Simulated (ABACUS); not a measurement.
# Band-structure run of GaAs (part 2 of 2)

The same run, continued: GaAs (F-43m, 2 atoms in the cell); Kohn-Sham DFT of a periodic cell, SOGGA, GBRV ultrasoft 1.5 PBE, no spin polarisation (ABACUS 3.10.1); cutoff 544.23 eV, fermi-dirac of 0.05 eV. The structure derives from an entry of the Crystallography Open Database. It belongs to a series of runs on one base structure; here: bands on the converged density.

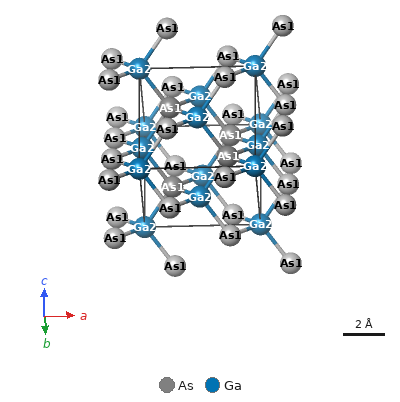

*The structure (ball-and-stick view of the cell 4 times as large as that of the calculation, set on its symmetry axes, seen at an oblique angle; neighbours outside the cell are drawn fainter; atoms are numbered from 1 in the order of the input).*

**Log, continued**
```
 PW ALGORITHM --------------- ION=   1  ELEC=   1--------------------------------
 k(1/102) Iter steps (avg)=13 threshold=1e-07
 k(2/102) Iter steps (avg)=13 threshold=1e-07
 k(3/102) Iter steps (avg)=12 threshold=1e-07
 k(4/102) Iter steps (avg)=12 threshold=1e-07
 k(5/102) Iter steps (avg)=12 threshold=1e-07
 k(6/102) Iter steps (avg)=13 threshold=1e-07
 k(7/102) Iter steps (avg)=15 threshold=1e-07
 k(8/102) Iter steps (avg)=22 threshold=1e-07
 k(9/102) Iter steps (avg)=24 threshold=1e-07
 k(10/102) Iter steps (avg)=17 threshold=1e-07
 k(11/102) Iter steps (avg)=16 threshold=1e-07
 k(12/102) Iter steps (avg)=15 threshold=1e-07
 k(13/102) Iter steps (avg)=15 threshold=1e-07
 k(14/102) Iter steps (avg)=15 threshold=1e-07
 k(15/102) Iter steps (avg)=16 threshold=1e-07
 k(16/102) Iter steps (avg)=20 threshold=1e-07
 k(17/102) Iter steps (avg)=30 threshold=1e-07
 k(18/102) Iter steps (avg)=29 threshold=1e-07
 k(19/102) Iter steps (avg)=32 threshold=1e-07
 k(20/102) Iter steps (avg)=28 threshold=1e-07
 k(21/102) Iter steps (avg)=26 threshold=1e-07
 k(22/102) Iter steps (avg)=25 threshold=1e-07
 k(23/102) Iter steps (avg)=22 threshold=1e-07
 k(24/102) Iter steps (avg)=19 threshold=1e-07
 k(25/102) Iter steps (avg)=18 threshold=1e-07
 k(26/102) Iter steps (avg)=15 threshold=1e-07
[... levels at 26 k points of this process ...]

 Density error is 0.00000000000
                          Error Threshold = 1.00000000000e-07
----------------------------------------------------------
     Energy           Rydberg                 eV
----------------------------------------------------------
 E_KohnSham     -454.4223511342      -6182.7332739821
 E_KS(sigma->0) -454.4223358976      -6182.7330666767
 E_Harris       -454.4223511342      -6182.7332739821
 E_band         -42.6535205324       -580.3309190006
 E_one_elec     -406.7736031668      -5534.4387990599
 E_Hartree      211.1005935964       2872.1709240940
 E_xc           -78.8415458822       -1072.6942631267
 E_Ewald        -179.9077652083      -2447.7707212787
 E_entropy(-TS) -0.0000304733        -0.0004146109
 E_descf        0.0000000000         0.0000000000
 E_exx          0.0000000000         0.0000000000
 E_Fermi        0.5505735483         7.4909374253
----------------------------------------------------------

 charge density convergence is achieved
 final etot is -6182.7332740 eV
 EFERMI = 7.4909374253 eV

 STATE ENERGY(eV) AND OCCUPATIONS    NSPIN == 1
 1/26 kpoint (Cartesian) = 0.0000 0.0000 0.0000 (1291 pws)
       1       -86.9363      0.0196078
       2       -86.9363      0.0196078
       3       -86.9363      0.0196078
       4       -7.40445      0.0196078
       5       -7.40445      0.0196078
       6       -7.40445      0.0196078
       7       -7.32229      0.0196078
       8       -7.32229      0.0196078
       9       -5.54999      0.0196078
      10        7.22192      0.0195179
      11        7.22192      0.0195179
      12        7.22192      0.0195179
      13        7.69052    0.000355604
      14        10.8951    5.30446e-32
      15        10.8951    5.30446e-32
      16        10.8951    5.30445e-32
      17        14.5701    6.36312e-64
      18        17.3098    1.01616e-87
      19        17.3098    1.01616e-87
      20        18.6311        0.00000
      21        18.6311        0.00000
      22        18.6311        0.00000

 2/26 kpoint (Cartesian) = 0.0000 0.017688 0.0000 (1307 pws)
       1       -86.9365      0.0196078
       2       -86.9365      0.0196078
       3       -86.9365      0.0196078
       4       -7.40870      0.0196078
       5       -7.40327      0.0196078
       6       -7.40327      0.0196078
       7       -7.32279      0.0196078
       8       -7.32197      0.0196078
       9       -5.50972      0.0196078
      10        6.52220      0.0196078
      11        7.08843      0.0196016
      12        7.08843      0.0196016
      13        8.38404    3.42816e-10
      14        10.7413    1.14926e-30
      15        11.0776    1.37872e-33
      16        11.0776    1.37872e-33
      17        14.8147    4.77309e-66
      18        16.6342    7.49484e-82
      19        17.3510    4.45336e-88
      20        18.7174        0.00000
      21        18.7174        0.00000
      22        19.1121        0.00000

 3/26 kpoint (Cartesian) = 0.0000 0.035375 0.0000 (1299 pws)
       1       -86.9364      0.0196078
       2       -86.9364      0.0196078
       3       -86.9364      0.0196078
       4       -7.42023      0.0196078
       5       -7.39974      0.0196078
       6       -7.39974      0.0196078
       7       -7.32428      0.0196078
       8       -7.32097      0.0196078
       9       -5.39036      0.0196078
      10        5.64418      0.0196078
      11        6.75472      0.0196078
      12        6.75472      0.0196078
      13        9.21349    2.14048e-17
      14        10.3860    1.39982e-27
      15        11.5576    9.33681e-38
      16        11.5576    9.33681e-38
      17        15.3712    7.00992e-71
      18        15.6977    1.02107e-73
      19        17.4748    3.74994e-89
      20        18.9770        0.00000
      21        18.9770        0.00000
      22        19.6672        0.00000

 4/26 kpoint (Cartesian) = 0.0000 0.053063 0.0000 (1307 pws)
       1       -86.9367      0.0196078
       2       -86.9364      0.0196078
       3       -86.9364      0.0196078
       4       -7.43669      0.0196078
       5       -7.39423      0.0196078
       6       -7.39423      0.0196078
       7       -7.32693      0.0196078
       8       -7.31943      0.0196078
       9       -5.19586      0.0196078
      10        4.77518      0.0196078
      11        6.33388      0.0196078
      12        6.33388      0.0196078
      13        9.72719    7.38914e-22
      14        10.1609    1.26194e-25
      15        12.2194    1.66401e-43
      16        12.2194    1.66401e-43
      17        14.7333    2.43416e-65
      18        16.3761    1.30825e-79
      19        17.6807        0.00000
      20        19.4114        0.00000
      21        19.4114        0.00000
      22        20.1490        0.00000

 5/26 kpoint (Cartesian) = 0.0000 0.070750 0.0000 (1307 pws)
       1       -86.9367      0.0196078
       2       -86.9364      0.0196078
       3       -86.9364      0.0196078
       4       -7.45533      0.0196078
       5       -7.38716      0.0196078
       6       -7.38716      0.0196078
       7       -7.33054      0.0196078
       8       -7.31749      0.0196078
       9       -4.93215      0.0196078
      10        3.92676      0.0196078
      11        5.90263      0.0196078
      12        5.90263      0.0196078
      13        9.43164    2.72730e-19
      14        10.4560    3.45255e-28
      15        12.9834    3.85201e-50
      16        12.9834    3.85200e-50
      17        14.3281    8.04297e-62
      18        17.3970    1.77643e-88
      19        17.9683        0.00000
      20        20.0218        0.00000
      21        20.0218        0.00000
      22        20.6883        0.00000

 6/26 kpoint (Cartesian) = 0.0000 0.088438 0.0000 (1299 pws)
       1       -86.9365      0.0196078
       2       -86.9364      0.0196078
       3       -86.9364      0.0196078
       4       -7.47391      0.0196078
       5       -7.37919      0.0196078
       6       -7.37919      0.0196078
       7       -7.33477      0.0196078
       8       -7.31534      0.0196078
       9       -4.60740      0.0196078
      10        3.10593      0.0196078
      11        5.50249      0.0196078
      12        5.50249      0.0196078
      13        9.07942    3.12647e-16
      14        10.3994    1.07028e-27
      15        13.8048    2.82502e-57
      16        13.8048    2.82501e-57
      17        14.5296    1.42998e-63
      18        18.3363        0.00000
      19        18.4884        0.00000
      20        20.8077        0.00000
      21        20.8077        0.00000
      22        21.3504        0.00000

[... levels at 20 further k points ...]

 --------------------------------------------
 !FINAL_ETOT_IS -6182.733273982139 eV
 --------------------------------------------

 Output bands in file: OUT.GaAs/BANDS_1.dat
```

**Standard output**
```
ABACUS v3.10.1

               Atomic-orbital Based Ab-initio Computation at UStc

 dft_functional readin is: GGA_X_SOGGA+GGA_C_PBE
 dft_functional in pseudopot file is: PBE
 Please make sure this is what you need
 dft_functional readin is: GGA_X_SOGGA+GGA_C_PBE
 dft_functional in pseudopot file is: PBE
 Please make sure this is what you need

%%%%%%%%%%%%%%%%%%%%%%%%%%%%%%%%%%%%%%%%%%%%%%%%%%%%%%%%%%%%%%%%%%%%%%%%%%%%%%%%%%%%%%%%%%%%%%%%%%%%%%%%%
 Warning: the number of valence electrons in pseudopotential > 3 for Ga: [Ar] 3d10 4s2 4p1
 Pseudopotentials with additional electrons can yield (more) accurate outcomes, but may be less efficient.
 If you're confident that your chosen pseudopotential is appropriate, you can safely ignore this warning.
%%%%%%%%%%%%%%%%%%%%%%%%%%%%%%%%%%%%%%%%%%%%%%%%%%%%%%%%%%%%%%%%%%%%%%%%%%%%%%%%%%%%%%%%%%%%%%%%%%%%%%%%%

 UNIFORM GRID DIM        : 32 * 32 * 32
 UNIFORM GRID DIM(BIG)   : 45 * 45 * 45
 UNIFORM GRID DIM(DENSE) : 45 * 45 * 45
func,idGGA_X_SOGGA 150
func,idGGA_C_PBE 130
 ---------------------------------------------------------
 ---------------------------------------------------------
 SPIN    KPOINTS         PROCESSORS  THREADS
 1       102             4           4
 ---------------------------------------------------------
 Use plane wave basis
 ---------------------------------------------------------
 ELEMENT NATOM       XC
 As      1
 Ga      1
 ---------------------------------------------------------
 Initial plane wave basis and FFT box
 ---------------------------------------------------------
 -------------------------------------------
 NONSELF-CONSISTENT :
 -------------------------------------------
 START CHARGE      : file
 ITER       ETOT/eV          EDIFF/eV         DRHO
 DA1     -6.18273327e+03   0.00000000e+00   0.0000e+00
```

This output came from the following input.

**Input file**
```
INPUT_PARAMETERS
suffix              GaAs
calculation         nscf
basis_type          pw
pseudo_dir          ./
symmetry            -1
dft_functional      GGA_X_SOGGA+GGA_C_PBE
ecutwfc             40.0
pseudo_rcut         10
nspin               1
nbands              22
ks_solver           dav
smearing_method     fd
smearing_sigma      0.00367493
scf_thr             1e-08
scf_nmax            100
mixing_type         broyden
mixing_beta         0.7
ecutrho             320.0
init_chg            file
pw_diag_thr         1e-07
out_band            1
kpar                4
```

**File STRU**
```
ATOMIC_SPECIES
As 74.9216 as_pbe_v1.uspp.F.UPF
Ga 69.7230 ga_pbe_v1.4.uspp.F.UPF

LATTICE_CONSTANT
1.8897261246

LATTICE_VECTORS
0.0000000000 2.8268500000 2.8268500000
2.8268500000 0.0000000000 2.8268500000
2.8268500000 2.8268500000 0.0000000000

ATOMIC_POSITIONS
Direct

As
0.0
1
0.2500000000 0.2500000000 0.2500000000 1 1 1

Ga
0.0
1
0.0000000000 0.0000000000 0.0000000000 1 1 1
```

**File KPT**
```
K_POINTS
12
Line
0.00000000 0.00000000 0.00000000 10 // G
0.50000000 0.00000000 0.50000000 10 // X
0.50000000 0.25000000 0.75000000 10 // W
0.37500000 0.37500000 0.75000000 10 // K
0.00000000 0.00000000 0.00000000 10 // G
0.50000000 0.50000000 0.50000000 10 // L
0.62500000 0.25000000 0.62500000 10 // U
0.50000000 0.25000000 0.75000000 10 // W
0.50000000 0.50000000 0.50000000 10 // L
0.37500000 0.37500000 0.75000000 1 // K
0.62500000 0.25000000 0.62500000 10 // U
0.50000000 0.00000000 0.50000000 1 // X
```

Launch command:
```bash
OMP_NUM_THREADS=1 mpirun -np 4 abacus > log
```

**Results in brief**

- outcome: converged
- space group (tolerance 0.01 Å): F-43m (216)
- electrons treated: 24
- Fermi energy of the self-consistent step: 7.484 eV
- gap on the band path: 0.47 eV
- hardware: 4 threads of Intel Xeon (Granite Rapids), 16 GiB of memory available, shared host
